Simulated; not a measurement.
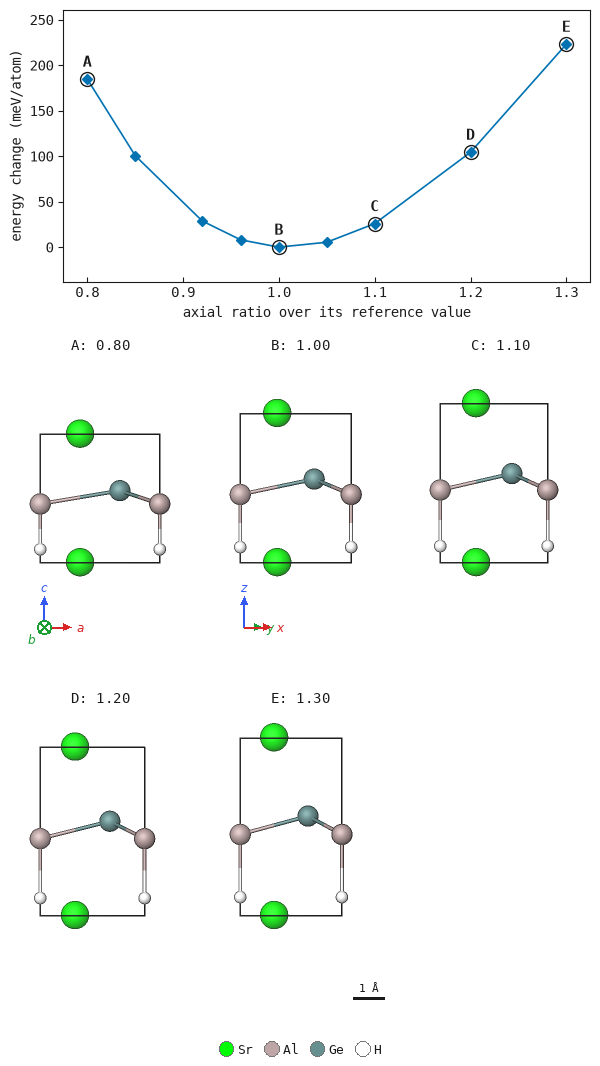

Crystalline SrAlGeH (P3m1): the ratio of the cell's length along z to its lengths across, counted as 1 for the reference, is changed at fixed volume (a c/a path), with the atoms kept at their fractional coordinates. x, y and z are the Cartesian axes of the input. The lettered frames are marked on the plot. Style: ball-and-stick. Shown: the cell of the calculation, repeated 1 × 2 × 1 with one cell outlined, along the b axis.

These are results of DFT LDA, scalar-relativistic, plane waves, PAW, not measurements. Settings: plane-wave cutoff 420 eV; k-point mesh 9 × 9 × 6; occupations gaussian; smearing width 0.05 eV; no spin polarisation. Energies (free energies at the smearing named) are counted from the cell as listed in its source, which wasn't relaxed.

Describe the profile.

Answer. The lowest computed point lies at the relative ratio 1.00 (0.0 meV/atom). The end points stand at 184.7 meV/atom (0.80) and 223.1 meV/atom (1.30). The unrelaxed reference is under a pressure of −3.7 GPa. The distortion keeps the space group P3m1. At the relative ratio 1.30 the cell of the drawing goes a 4.266 → 3.909 Å, b 4.266 → 3.909 Å, c 4.967 → 5.917 Å. The band gap on the mesh, 0.58 eV in the reference, closes at 1.30.

Timing: 9 of the runs behind this (LDA single point; inputs of 4 atoms) took 8.6 to 11 s of wall time each (median 10 s), on one thread (processor not recorded). The program was a development build.
